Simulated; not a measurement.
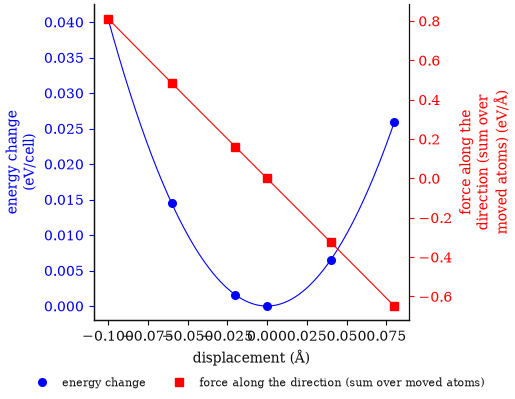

The plot gives the computed energy change and force along the direction (sum over moved atoms) against displacement for GaSb, space group F-43m (No. 216).

Cell as given: a = 6.132 Å, b = 6.132 Å, c = 6.132 Å, α = 90.00°, β = 90.00°, γ = 90.00°; 8 atoms.

How it was computed, with an electronic-structure code: one atom of a crystal moved along a line, all else fixed, by plane-wave density functional theory with PAW datasets, free energies less that of the undisturbed cell; scalar-relativistic. Level: r2SCAN, no spin polarisation.

wave cutoff 500 eV; k mesh 6×6×6; occupations Gaussian; smearing width 0.05 eV; k shift (0, 0, 0) (mesh steps); start relaxed; moved atom 1; direction (−0.7071, 0.7071, 0) (Cartesian unit vector).

The numbers behind the figure:

```tsv
displacement (Å)	energy change (eV/cell)	force along the direction (sum over moved atoms) (eV/Å)
-0.10	0.0405	0.81
-0.06	0.0145	0.49
-0.02	0.0016	0.16
0.00	0.0000	0.00
0.04	0.0065	-0.32
0.08	0.0259	-0.65
```

Cost: 6 of the runs behind this (r2SCAN single point; inputs of 8 atoms) took 33 s to 1.9 min of wall time each (median 80 s), on one thread of Intel Xeon 6975P-C (Granite Rapids). The hosts were shared, so the times are rough. The program was a development build.
